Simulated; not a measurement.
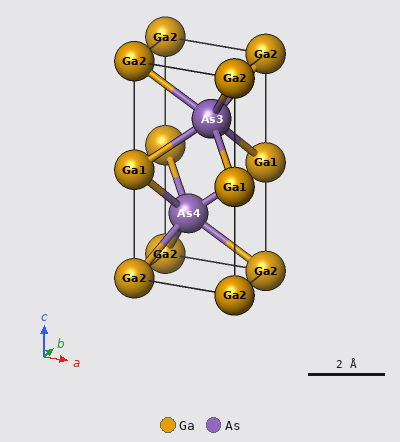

The structure as given in the input (ball-and-stick view of the cell of the calculation, seen slightly off an axis; atoms are numbered from 1 in the order of the input). Near neighbours in the crystal (not all of them lie inside the picture): Ga has 6 As at 2.57 Å; As has 6 Ga at 2.57 Å.

## Two runs on GaAs

System: GaAs (P6₃/mmc, 4 atoms in the cell).
Method of run A: DFT PBEsol, scalar-relativistic, plane waves, PAW, no spin polarisation.

The structure was made by swapping elements on the sites of another compound; it need not be a known phase. Text and figures count atoms from 1; the logs count them from 0 in places.

**Input, run A**
```yaml
crystal:
  lattice:
    - [3.6489257376, 0.0, 0.0]
    - [-1.8244628688, 3.1600623853, 0.0]
    - [0.0, 0.0, 5.8702650266]
  atoms:
    - { symbol: Ga, position: [0.0, 0.0, 0.5] }
    - { symbol: Ga, position: [0.0, 0.0, 0.0] }
    - { symbol: As, position: [0.66666667, 0.33333333, 0.75] }
    - { symbol: As, position: [0.33333333, 0.66666667, 0.25] }
basis:
  ecutwfc: 420
kpoints:
  mp_grid: { grid: [6, 6, 4] }
hamiltonian:
  xc: pbesol
scf:
  occupations: { method: gaussian, width: 0.1 }
output:
  forces: true
  stress: true
  eigenvalues: true
```

Launched with:
```bash
dft run input.yaml --threads 1 --pin off --max-ram 1331MiB --backend cpu --events-out ev --progress --plain --runs-dir out
```

Hardware: 1 thread of an x86-64 CPU, shared host.

**Output, shortened to warnings, some set-up lines, iterations and results (run A)**
```
Basis set: ecut = 420 eV, 1315 PW (Γ), exchange–correlation on 50×50×80 points (8 copies of the dense FFT grid, shifted against one another)
Symmetry: 24 space group operations
k-points: 21 of 144
Initial density: superposition of atomic densities (neutral atoms: chi_scale 0, normalization atom), corrected by the library's trained network
[...]
SCF iter   1: F=—  HF=-17112.217101 eV  |F-HF|=—  |Δ(HF+E_count)|=         —  Δρ=6.38e-3  dr2=2.67e-2  ethr=1.77e-3  ⟨swp⟩=5.6  Hψ=2789  notcnv=0  defer=1
SCF iter   2: F=—  HF=-17112.209531 eV  |F-HF|=—  |Δ(HF+E_count)|=   7.57e-3  Δρ=3.14e-3  dr2=7.85e-3  ethr=4.76e-5  ⟨swp⟩=2.0  Hψ=1439  notcnv=0  defer=1
SCF iter   3: F=—  HF=-17112.207727 eV  |F-HF|=—  |Δ(HF+E_count)|=   1.80e-3  Δρ=7.97e-4  dr2=4.45e-4  ethr=1.40e-5  ⟨swp⟩=2.0  Hψ=819  notcnv=0  defer=3
SCF iter   4: F=—  HF=-17112.207563 eV  |F-HF|=—  |Δ(HF+E_count)|=   1.64e-4  Δρ=3.78e-4  dr2=5.46e-5  ethr=7.95e-7  ⟨swp⟩=2.0  Hψ=1062  notcnv=0  defer=3
SCF iter   5: F=—  HF=-17112.207563 eV  |F-HF|=—  |Δ(HF+E_count)|=   2.55e-7  Δρ=1.17e-4  dr2=8.13e-6  ethr=9.75e-8  ⟨swp⟩=2.0  Hψ=1060  notcnv=0  defer=3
SCF iter   6: F=—  HF=-17112.207561 eV  |F-HF|=—  |Δ(HF+E_count)|=   1.96e-6  Δρ=3.65e-5  dr2=1.33e-6  ethr=1.45e-8  ⟨swp⟩=2.7  Hψ=1388  notcnv=0  defer=3
SCF iter   7: F=—  HF=-17112.207561 eV  |F-HF|=—  |Δ(HF+E_count)|=   1.82e-8  Δρ=9.85e-6  dr2=9.41e-8  ethr=1.79e-10  ⟨swp⟩=6.4  Hψ=3400  notcnv=0
SCF iter   8: F=-17112.207561 eV  HF=-17112.207561 eV  |F-HF|=9.50e-10  |Δ(HF+E_count)|=   6.86e-8  Δρ=2.55e-6  dr2=5.69e-9  ethr=1.68e-10  ⟨swp⟩=4.1  Hψ=2545  notcnv=0
SCF 1 converged in 8 iterations: F = -17112.207561 eV  dr2 = 5.69e-9
SCF converged after 8 iterations
Free energy (F): -17112.207561 eV
Harris-Foulkes:  -17112.207561 eV  (|F-HF|=9.50e-10)
Internal energy: -17112.191238 eV  (E = F + TS)
E sigma→0 (E₀):  -17112.199399 eV
Entropy (-TS):   -0.016324 eV (-4.081 meV/atom)
Fermi energy:    12.470518 eV
--- Per-component energies (eV) ---
  E_band       = -407.199967
  E_kinetic    = 445.608988
  E_local      = -6404.181396  (includes V_loc(G=0)·N_el)
  E_nonlocal   = -485.431460
  E_hartree    = 3337.170297
  E_xc         = -299.252230
  E_vxc        = -280.930739  (∫ρ·V_xc dr)
  E_paw        = -7482.872805  (= ΣΔE_a)
  E_vpaw       = -356.607669  (= ΣTr[D̂ρ^β])
  E_aug_tail   = -0.000188  (compensation charges beyond the density's cutoff)
  E_ewald      = -6226.891256
  E_core_change = 3.658813  (= ΣΔE_core)
  E_smearing   = -0.016324  (= −TS)
  E_closure    = 0.000000  (closes the sum)
  Σ components = -17112.207561   (vs F -17112.207561, Δ=0.00e0)
--- Forces (eV/Å), atoms counted from 1 ---
  atom   1  Ga    -0.00000000    -0.00000000     0.00000000
  atom   2  Ga     0.00000000     0.00000000     0.00000000
  atom   3  As     0.00000000    -0.00000000     0.00000000
  atom   4  As     0.00000000     0.00000000     0.00000000
  max |Σ_I F_I| component: 9.25e-18 eV/Å
--- Stress (GPa, compression-positive) ---
        9.790721      -0.000000       0.000000
       -0.000000       9.790721       0.000000
        0.000000       0.000000      16.064150
  P = ⅓ Tr σ = 11.8819 GPa (118.819 kbar)
```

For run B the input was changed thus:
```diff
-  mp_grid: { grid: [6, 6, 4] }
+  mp_grid: { grid: [15, 15, 8] }
+  populations: true
```

What does this change do to the results?

The free energy of run B is 7.4 meV per atom lower, which measures how much it depends on this numerical setting. The pressure goes from 11.88 to 11.61 GPa. The SCF takes 7 iterations against 8. The irreducible k-points go from 21 to 135.

**Output, shortened to warnings, some set-up lines, iterations and results (run B)**
```
Basis set: ecut = 420 eV, 1315 PW (Γ), exchange–correlation on 50×50×80 points (8 copies of the dense FFT grid, shifted against one another)
Symmetry: 24 space group operations
k-points: 135 of 1800
Initial density: superposition of atomic densities (neutral atoms: chi_scale 0, normalization atom), corrected by the library's trained network
[...]
SCF iter   1: F=—  HF=-17112.243136 eV  |F-HF|=—  |Δ(HF+E_count)|=         —  Δρ=4.87e-3  dr2=1.47e-2  ethr=1.77e-3  ⟨swp⟩=5.6  Hψ=18073  notcnv=0  defer=12
SCF iter   2: F=—  HF=-17112.238115 eV  |F-HF|=—  |Δ(HF+E_count)|=   5.02e-3  Δρ=2.43e-3  dr2=4.81e-3  ethr=2.63e-5  ⟨swp⟩=2.2  Hψ=8175  notcnv=0  defer=14
SCF iter   3: F=—  HF=-17112.237163 eV  |F-HF|=—  |Δ(HF+E_count)|=   9.51e-4  Δρ=8.87e-4  dr2=5.13e-4  ethr=8.59e-6  ⟨swp⟩=2.0  Hψ=5344  notcnv=0  defer=16
SCF iter   4: F=—  HF=-17112.236987 eV  |F-HF|=—  |Δ(HF+E_count)|=   1.76e-4  Δρ=3.29e-4  dr2=5.06e-5  ethr=9.16e-7  ⟨swp⟩=2.0  Hψ=6787  notcnv=0  defer=16
SCF iter   5: F=—  HF=-17112.236981 eV  |F-HF|=—  |Δ(HF+E_count)|=   5.69e-6  Δρ=1.37e-4  dr2=8.34e-6  ethr=9.04e-8  ⟨swp⟩=2.0  Hψ=6820  notcnv=0  defer=16
SCF iter   6: F=—  HF=-17112.236981 eV  |F-HF|=—  |Δ(HF+E_count)|=   1.45e-8  Δρ=2.74e-5  dr2=8.04e-7  ethr=1.49e-8  ⟨swp⟩=2.9  Hψ=8221  notcnv=0  defer=16
SCF iter   7: F=-17112.236981 eV  HF=-17112.236981 eV  |F-HF|=7.07e-8  |Δ(HF+E_count)|=   5.08e-8  Δρ=7.29e-6  dr2=5.46e-8  ethr=1.79e-10  ⟨swp⟩=6.1  Hψ=21012  notcnv=0
SCF 1 converged in 7 iterations: F = -17112.236981 eV  dr2 = 5.46e-8
SCF converged after 7 iterations
Free energy (F): -17112.236981 eV
Harris-Foulkes:  -17112.236981 eV  (|F-HF|=7.07e-8)
Internal energy: -17112.228916 eV  (E = F + TS)
E sigma→0 (E₀):  -17112.232949 eV
Entropy (-TS):   -0.008065 eV (-2.016 meV/atom)
Fermi energy:    12.393028 eV
--- Per-component energies (eV) ---
  E_band       = -407.111551
  E_kinetic    = 445.575272
  E_local      = -6404.658109  (includes V_loc(G=0)·N_el)
  E_nonlocal   = -485.075533
  E_hartree    = 3337.675565
  E_xc         = -299.106130
  E_vxc        = -280.768825  (∫ρ·V_xc dr)
  E_paw        = -7483.407350  (= ΣΔE_a)
  E_vpaw       = -357.536116  (= ΣTr[D̂ρ^β])
  E_aug_tail   = -0.000188  (compensation charges beyond the density's cutoff)
  E_ewald      = -6226.891256
  E_core_change = 3.658813  (= ΣΔE_core)
  E_smearing   = -0.008065  (= −TS)
  E_closure    = -0.000000  (closes the sum)
  Σ components = -17112.236981   (vs F -17112.236981, Δ=0.00e0)
--- Forces (eV/Å), atoms counted from 1 ---
  atom   1  Ga     0.00000000    -0.00000000     0.00000000
  atom   2  Ga    -0.00000000    -0.00000000    -0.00000000
  atom   3  As     0.00000000    -0.00000000     0.00000000
  atom   4  As    -0.00000000     0.00000000     0.00000000
  max |Σ_I F_I| component: 2.31e-18 eV/Å
--- Stress (GPa, compression-positive) ---
       10.066659       0.000000       0.000000
        0.000000      10.066659       0.000000
        0.000000       0.000000      14.707067
  P = ⅓ Tr σ = 11.6135 GPa (116.135 kbar)
--- Löwdin populations: 4 sites ---
  site symbol       q [e]
     0     Ga     13.0148
     1     Ga     13.0148
     2     As     14.9276
     3     As     14.9276
  spilling = 0.002060 (of n_electrons = 56.000000)
```

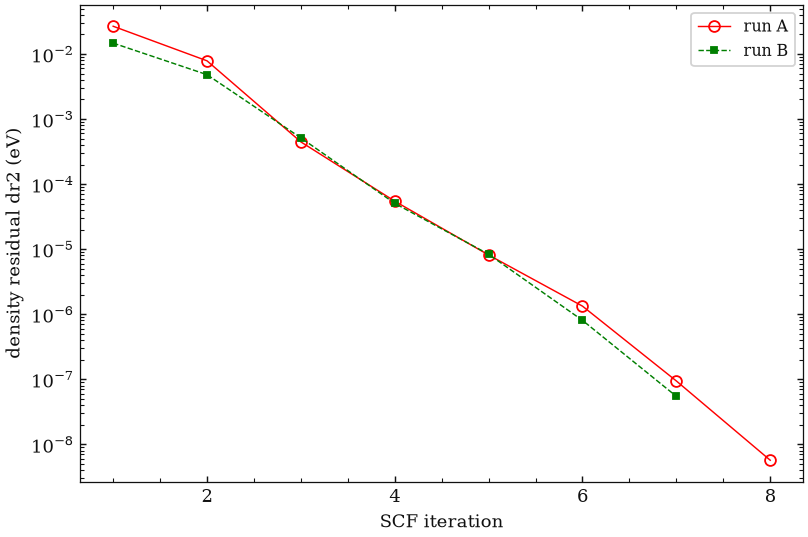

Convergence of the two runs: density residual dr2 against the SCF iteration. Run A takes 8 iterations in all, and run B takes 7.

**The two runs side by side**

| quantity | run A | run B |
| --- | --- | --- |
| outcome | converged | converged |
| free energy per atom (eV) | −4278.0519 | −4278.0592 |
| energy per atom, smearing taken to zero (eV) | −4278.0498 | −4278.0582 |
| gap on the mesh (eV) | 0.00 | 0.00 |
| pressure (GPa) | 11.88 | 11.61 |
| largest force (eV/Å) | 0.000 | 0.000 |
| SCF iterations | 8 | 7 |
| irreducible k-points | 21 | 135 |
| plane waves at Γ | 1315 | 1315 |
| wall time (shared host) | 14 s | 57 s |

For run A: The cell is under a pressure of 11.9 GPa at this level, so it is not at its equilibrium volume. For run B: The cell is under a pressure of 11.6 GPa at this level, so it is not at its equilibrium volume.
